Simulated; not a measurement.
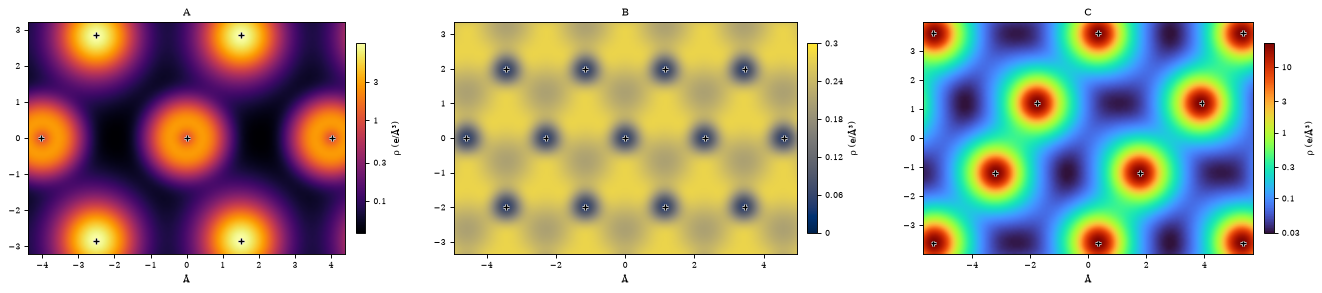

The valence pseudo-density of 3 systems, each on a plane through atoms (crosses mark nuclei in the plane).

The calculation used DFT PBEsol, scalar-relativistic, plane waves, PAW.

System 1: Sb, the (110) plane of the conventional cell. Space group R-3m; changed on purpose from its base cell (strain -0.025 along x and y, -0.050 along z, atoms carried along); not relaxed (largest force 0.8 eV/Å); computed pressure about 8 GPa in this cell.

System 2: Be, the (001) plane of the conventional cell. Space group P6₃/mmc; computed pressure about −6 GPa in this cell.

System 3: SrTl, the (11̄0) plane of the conventional cell. Space group P4mm; changed on purpose from its base cell (all Sr atoms moved -0.500 Å, as atom 1 towards its neighbour atom 1 (Sr) at 4.032 A); not relaxed (largest force 0.9 eV/Å); computed without spin polarisation.

```yaml
crystal:
  lattice:
    - [0.00000, 4.03200, 0.00000]
    - [0.00000, 0.00000, 4.03200]
    - [4.03200, 0.00000, 0.00000]
  atoms:
    - { symbol: Sr, position: [0.00000, 0.00000, 0.12401] }
    - { symbol: Tl, position: [0.50000, 0.50000, 0.50000] }
```

Which map belongs to which system?

Panel A is system 3, SrTl: the plane holds Sr and Tl. Sr–Tl (3.23 Å): the density is about 0.14 e/Å³ at the midpoint. Panel B is system 2, Be: the plane holds Be. Be–Be (2.30 Å): ρ at the midpoint is about 0.25 e/Å³. Panel C is system 1, Sb: the plane holds Sb. Sb–Sb (2.81 Å): ρ at the midpoint is about 0.4 e/Å³.

Timing: 3 timed runs behind this (PBEsol single point; inputs of 2 atoms) took 4.5 to 28 s of wall time each, on one thread of Arm Neoverse V1 or Arm Neoverse V2. Launch command: `dft run input.yaml --threads 1 --pin off --max-ram 2560MiB --backend cpu --events-out ev --progress --plain --runs-dir out`. The hosts were shared, and the program was a development build.
